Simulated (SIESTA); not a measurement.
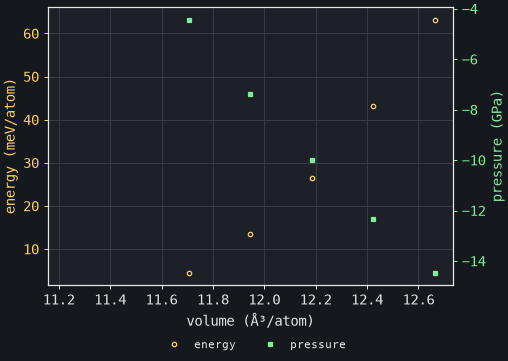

Plotted: energy and pressure against volume for Al₂O₃, space group P-3m1 (No. 164).

Cell as given: a = 3.017 Å, b = 3.017 Å, c = 7.575 Å, α = 90.00°, β = 90.00°, γ = 120.00°; 5 atoms.

Method: DFT in numerical atomic orbitals with pseudopotentials, no spin polarisation; energies at scaled volumes of the given cell, shape and fractions fixed, counted from the fit's minimum, third-order Birch-Murnaghan fit (SIESTA 5.4.2). Level: LDA.

```json
{"setting": "k mesh", "value": "8×8×3"}
{"setting": "occupations", "value": "Fermi–Dirac"}
{"setting": "smearing width", "value": "0.05 eV"}
{"setting": "potentials", "value": "PseudoDojo 0.4 standard, converted to PSML, two zetas on semicore shells"}
{"setting": "program settings", "value": "basis DZP, mesh cutoff 800 Ry"}
```

The points at volume 11.23 Å³/atom and 11.47 Å³/atom are left out of the plot. What values does the calculation give there?

```json
{"volume (Å³/atom)": "11.23", "energy (meV/atom)": "1.22", "pressure (GPa)": "2.50"}
{"volume (Å³/atom)": "11.47", "energy (meV/atom)": "0.30", "pressure (GPa)": "-1.16"}
```

Limits of the calculation: mulliken charges of long orbitals; the atomic fractions, and in a volume scan the shape, are frozen while scaling, which makes layered, chain and framework solids too stiff.

Time and hardware: the LDA equation of state behind this (5 atoms in its input) took 19 min (wall time) on one thread of Arm Neoverse V1. The host was shared with other jobs.
